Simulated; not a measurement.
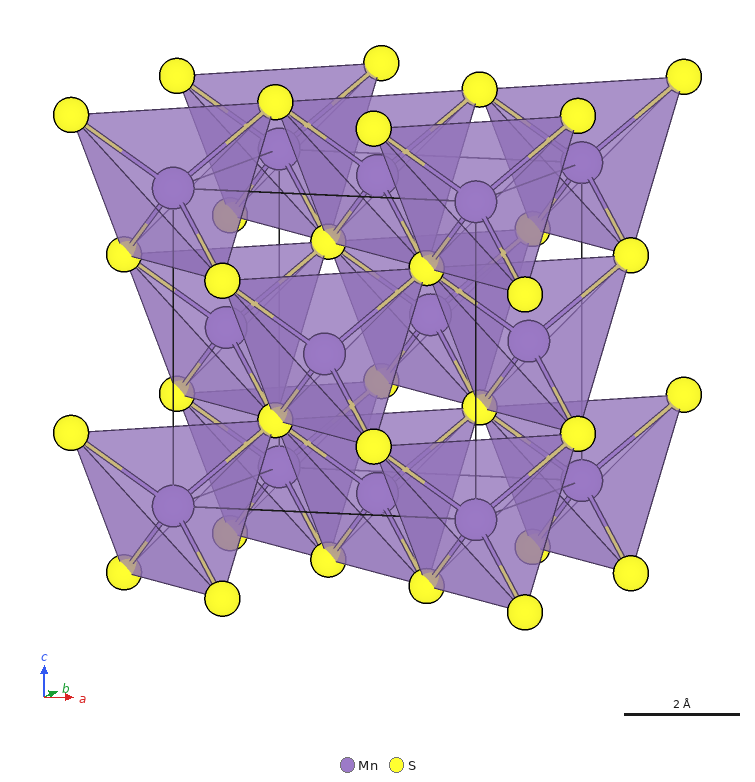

**Figure 1.** The input geometry (polyhedral view of the cell 4 times as large as that of the calculation, set on its symmetry axes, seen slightly off an axis; polyhedra are completed across the faces of the cell). An atom can appear more than once, as a periodic image.

Band-structure calculation of MnS

The run: band-structure calculation of MnS (F-43m, 2 atoms in the cell). Method and program: DFT LDA, scalar-relativistic, plane waves, PAW, spin-polarised.

The structure derives from an entry of the Crystallography Open Database. It belongs to a series of runs on one base structure; here: exchange couplings, spin waves and anisotropy by the force theorem. Figures and captions count atoms from 1; the log counts them from 0 in places.

**Log**
```
Warning: checkpoint.read: spin seed differs: saved 0cb7839a2810…, current 7f5293400db5…; the loaded state replaces the seed-built initial guess (but the starting_ns of a DFT+U solve that opens without the state's occupation matrices), so the run may converge into the producing seed's basin, or, where the symmetry group that follows from this deck's starting moments and starting_ns does not hold the saved magnetisation, lose that magnetisation at its first build. Where atoms have moved since the state was saved, this difference can also decide whether moments are moved with them. A self-consistent run of this deck without the state starts from its starting moments and, under a DFT+U term, its starting_ns
Engine: dft, x86_64-unknown-linux-gnu
Pseudopotentials: kind: paw
Pseudopotential: Mn, paw, valence charge 15, recommended cutoff 420 eV (normal), Mn.paw
Pseudopotential: S, paw, valence charge 6, recommended cutoff 420 eV (normal), S.paw
Functional definition: SPW92
  exchange = slater_x
  correlation = pw_c
Crystal: 2 atoms, lattice volume = 43.904 Å³
Basis set: ecut = 420 eV, 869 PW (Γ)
Bands: 17, of which v1, the nominal top of the filled ones, is band 11 counted from 1 (10 counted from 0)
Symmetry: 24 space group operations
Space group: F-43m (ITA 216), of the structure as read, at distance tolerance 3.5e-5 Å
Magnetic group: BNS 216.74 (UNI 1576), of the structure as read, at distance tolerance 3.5e-5 Å
k-points: 47 of 1000 (time reversal used)
Non-local potential: Mn, projectors of the file, l = 0: 3, l = 1: 2, l = 2: 3, l = 3: 1
Non-local potential: S, projectors of the file, l = 0: 2, l = 1: 2, l = 2: 2
PAW form: soft (Blöchl's): semilocal exchange-correlation on the pseudo side does not see the compensation charge
PAW frozen core: Mn, regenerated for the run's functional, and the local potential with it (the file was generated under x = pbe(κ = 0.804, μ = 0.2195149727645171), c = pbe(β = 0.06672455060314922))
PAW frozen core: S, regenerated for the run's functional, and the local potential with it (the file was generated under x = pbe(κ = 0.804, μ = 0.2195149727645171), c = pbe(β = 0.06672455060314922))
PAW one-centre angular grid: Mn, 590 points (default); XC on 64 Gauss nodes
PAW one-centre angular grid: S, 110 points (default); XC on 64 Gauss nodes
Initial density: read from a saved state, or passed on in memory by an earlier SCF of this step, an earlier step, the calling program or the single point that the run made first
Stability of the state it starts from, as read at its close in the collinear treatment: not read negative (Ritz values of 1 − χ₀K, real part plus size of imaginary part, from 0.99 to 1.1, by its mixing steps under the symmetry group of the SCF that read it); its run was given moments
Starting moments: Σ|m| = 4.45 μB on 1 of 2 sites; this step starts from the density that it was given
Initial wavefunctions: pseudopotential atomic-orbital guess
Functional: x = slater, c = lda
iter 1 solved again at ethr=9.69e-8 eV; its pass at ethr=3.10e-3 eV (dr2=2.03e-5 eV) is discarded
SCF iter   1: F=—  HF=-4710.988932 eV  |F-HF|=—  |Δ(HF+E_count)|=         —  Δρ=3.38e-6 (↑1.63e-6 ↓3.38e-6)  dr2=9.37e-9  dr2_m=1.56e-9  M=4.780 μB ∫|m|=4.780 μB  β_m=0.30  ethr=9.69e-8  ⟨swp⟩=3.0  Hψ=12356  notcnv=0
preconditioner: auto → Kerker (q_TF=auto, 2.413 Å⁻¹)  [metal: Δε(μ)=0.025 eV  Ē_g=9.100 eV  σ=0.050 eV  W_gap=0.28  n_scr=14 (ndim 8)  ℏωp=20.2 eV  f_vac=0.021  D(μ)=1.56/eV (n_scr^D=14)]
spin=Collinear: Kerker preconditioning applied to the charge; magnetization (m = ρ↑ − ρ↓) channel mixes plain (no charge-response kernel on spin).
SCF iter   2: F=-4710.988932 eV  HF=-4710.988932 eV  |F-HF|=1.75e-9  |Δ(HF+E_count)|=  9.69e-10  Δρ=1.85e-6 (↑1.81e-6 ↓1.85e-6)  dr2=2.49e-9  dr2_m=1.05e-9  M=4.780 μB ∫|m|=4.780 μB  ethr=4.46e-11  ⟨swp⟩=5.6  Hψ=6121  notcnv=0
SCF 1 converged in 2 iterations: F = -4710.988932 eV  dr2 = 2.49e-9
  greatest PAW one-centre occupation: 1.004 electrons in one spin orbital (limit 2), on the Mn atom at site 0 (counted from 0), in its partial waves of l = 1
NSCF: frozen V_eff on 38 k-points
NSCF: frozen V_eff on 47 k-points
Magnetocrystalline anisotropy: 0 of 47 k-points coupled
Magnetocrystalline anisotropy: 47 of 47 k-points coupled
Exchange couplings: 0 of 8 parts done
Exchange couplings: 1 of 8 parts done
Exchange couplings: 2 of 8 parts done
Exchange couplings: 3 of 8 parts done
Exchange couplings: 4 of 8 parts done
Exchange couplings: 5 of 8 parts done
Exchange couplings: 6 of 8 parts done
Exchange couplings: 7 of 8 parts done
Exchange couplings: 0 of 15 parts done
Exchange couplings: 1 of 15 parts done
Exchange couplings: 2 of 15 parts done
Exchange couplings: 3 of 15 parts done
Exchange couplings: 4 of 15 parts done
Exchange couplings: 5 of 15 parts done
Exchange couplings: 6 of 15 parts done
Exchange couplings: 7 of 15 parts done
Exchange couplings: 8 of 15 parts done
Exchange couplings: 9 of 15 parts done
Exchange couplings: 10 of 15 parts done
Exchange couplings: 11 of 15 parts done
Exchange couplings: 12 of 15 parts done
Exchange couplings: 13 of 15 parts done
Exchange couplings: 14 of 15 parts done
SCF converged after 2 iterations
Magnetization: 4.7805 μB (12.8902 up, 8.1098 down)
Absolute magnetization: 4.7805 μB (∫|ρ↑−ρ↓|, with the PAW one-centre terms)
Spin contamination: 0.0235 ħ² per cell (⟨S²⟩ above its minimum at these occupations)
Per-site moments (μB) at R_I (Å): [(4.043984180931415, 1.0002593413710266), (0.12225018025036263, 1.0002593413710266)]
Free energy (F): -4710.988932 eV
Harris-Foulkes:  -4710.988932 eV  (|F-HF|=1.75e-9)
Internal energy: -4710.986986 eV  (E = F + TS)
E sigma→0 (E₀):  -4710.987959 eV
Entropy (-TS):   -0.001947 eV (-0.973 meV/atom)
Fermi energy:    6.977828 eV
--- Per-component energies (eV) ---
  E_band       = -359.476761
  E_kinetic    = 405.483637
  E_local      = -2801.185594  (includes V_loc(G=0)·N_el)
  E_nonlocal   = 284.290841
  E_hartree    = 1146.073138
  E_xc         = -205.601855
  E_vxc        = -228.439786  (∫ρ·V_xc dr)
  E_paw        = -1816.487130  (= ΣΔE_a)
  E_vpaw       = -311.771765  (= ΣTr[D̂ρ^β])
  E_aug_tail   = -0.000009  (compensation charges beyond the density's cutoff)
  E_ewald      = -1724.097164
  E_core_change = 0.537151  (= ΣΔE_core)
  E_smearing   = -0.001947  (= −TS)
  E_closure    = -0.000000  (closes the sum)
  Σ components = -4710.988932   (vs F -4710.988932, Δ=0.00e0)
--- Forces (eV/Å), atoms counted from 1 ---
  atom   1  Mn    -0.00000000     0.00000000     0.00000000
  atom   2  S      0.00000000    -0.00000000     0.00000000
  max |Σ_I F_I| component: 2.78e-17 eV/Å
--- Stress (GPa, compression-positive) ---
       -5.683333      -0.000000      -0.000000
       -0.000000      -5.683333       0.000000
       -0.000000       0.000000      -5.683333
  P = ⅓ Tr σ = -5.6833 GPa (-56.833 kbar)
--- Band table (eV; the first three rows and the last of 94) ---
  k-point 0 ↑: bands = ["-73.9754", "-43.0770", "-43.0770", "-43.0770", "-6.7476", "2.3374", "2.3374", "2.3374", "4.1101", "4.1101", "7.4794", "7.4794", "7.4794", "8.0066", "12.8916", "12.8916", "12.8916"]
  k-point 1 ↑: bands = ["-73.9754", "-43.0774", "-43.0771", "-43.0771", "-6.6887", "2.2325", "2.3619", "2.3619", "4.1039", "4.1039", "6.8526", "7.3805", "7.3805", "8.6144", "12.7745", "13.0456", "13.0456"]
  k-point 2 ↑: bands = ["-73.9753", "-43.0782", "-43.0772", "-43.0772", "-6.5283", "1.9754", "2.4228", "2.4228", "4.1004", "4.1004", "5.9977", "7.1291", "7.1291", "9.3533", "12.6925", "13.3496", "13.3496"]
  k-point 46 ↓: bands = ["-69.5963", "-38.8139", "-38.8126", "-38.8117", "-5.5303", "2.5396", "3.0837", "3.7109", "6.9091", "7.5277", "8.0696", "8.3796", "8.8407", "12.6870", "13.7973", "15.0404", "15.2358"]
--- Löwdin populations: 2 sites ---
  site symbol       q [e]    m [muB]
     0     Mn     14.0152     4.4232
     1      S      6.8064     0.2763
  spilling = 0.008495 (of n_electrons = 21.000000)
```

**File populations.tsv**
```
# site	symbol	l	j	q_up	q_dn
# orbitals = lowdin
# n_electrons = 21.000000
# spilling = 0.008495
0	Mn	0_3S	-	0.999793	0.999814
0	Mn	0_4S	-	0.314895	0.254319
0	Mn	1_3P	-	2.999469	2.998049
0	Mn	2_3D	-	4.905076	0.543814
1	S	0_3S	-	0.919676	0.885434
1	S	1_3P	-	2.621676	2.379580
```

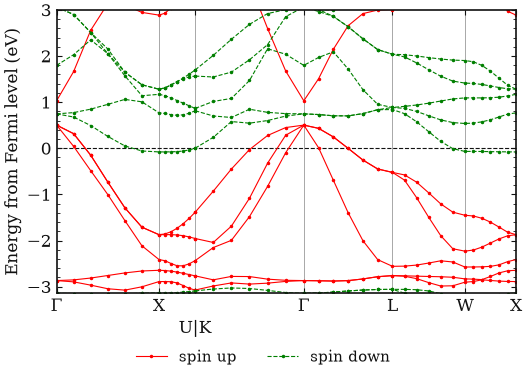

**Figure 2.** Band structure along Γ–X–U|K–Γ–L–W–X, with energies from the Fermi level. Bands cross the Fermi level: a metal at this level of theory.

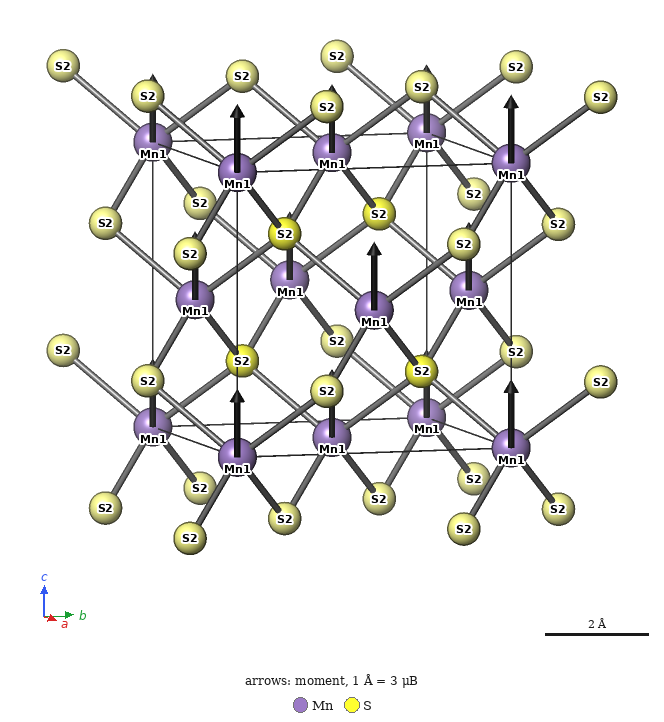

**Figure 3.** Magnetic moments of the sites as black arrows (ball-and-stick view of the cell 4 times as large as that of the calculation, set on its symmetry axes, seen slightly off an axis; neighbours outside the cell are drawn fainter; atoms are numbered from 1 in the order of the input); small moments hardly show. The run is collinear, so the axis drawn is arbitrary. Site moments: Mn1 (4.04 μB); S2 (0.12 μB). They are counted near the atoms and needn't add up to the moment of the cell.

The run was set up as follows.

**Input file**
```yaml
crystal:
  lattice:
    - [0.0, 2.8, 2.8]
    - [2.8, 0.0, 2.8]
    - [2.8, 2.8, 0.0]
  atoms:
    - { symbol: Mn, position: [0.0, 0.0, 0.0], spin: 4.45 }
    - { symbol: S, position: [0.75, 0.75, 0.75] }
basis:
  ecutwfc: 420
  ecutrho_ratio: 4
kpoints:
  mp_grid: { grid: [10, 10, 10] }
  band_path:
    path:
      - [[0.0, 0.0, 0.0], [-0.5, -0.5, 0.0], [-0.375, -0.375, 0.25]]
      - [[-0.375, 0.0, 0.375], [0.0, 0.0, 0.0], [0.0, 0.0, 0.5], [-0.5, -0.25, 0.25], [-0.5, -0.5, 0.0]]
    npoints: 6
hamiltonian:
  xc: lda
scf:
  occupations: { method: gaussian, width: 0.05 }
  lower_state_search: "off"
output:
  forces: true
  stress: true
  eigenvalues: true
  populations: true
  eigenstates:
    nscf_kmesh: { grid: [10, 10, 10] }
    top_band: c30
    exchange_couplings: { magnetic: [{ site: 0 }], antisymmetric: true }
    magnetocrystalline_anisotropy: {}
magnetization:
  spin_polarized: true
checkpoint:
  read: start.run
  write: ck
  compress: false
  write_wavefunctions: false
  write_every: 100000
```

Launch command:
```bash
dft run input.yaml --threads 4 --pin off --max-ram 9216MiB --backend cpu --events-out ev --progress --plain --runs-dir out
```

**Results in brief**

| quantity | value |
| --- | --- |
| outcome | converged |
| space group (tolerance 0.01 Å) | F-43m (216) |
| electrons treated | 21 |
| free energy | −4710.9889 eV |
| Fermi energy | 6.978 eV |
| gap on the k-point mesh | none (metallic) |
| net moment of the cell | 4.78 μB |
| integrated absolute moment | 4.78 μB |
| pressure | −5.68 GPa |
| largest force (length of the vector) | under 0.001 eV/Å |
| hardware | 4 threads of Intel Xeon @ 2.50GHz (Skylake/Cascade Lake), 16 GiB of memory available, shared host |
| wall time | 81 s (CPU time 5.1 min) |
| peak memory | 1.6 GiB |

**Notes**

Warnings of the run: no lower state was ruled out. The cell is under a tension of 5.7 GPa at this level, so it is not at its volume of zero pressure.
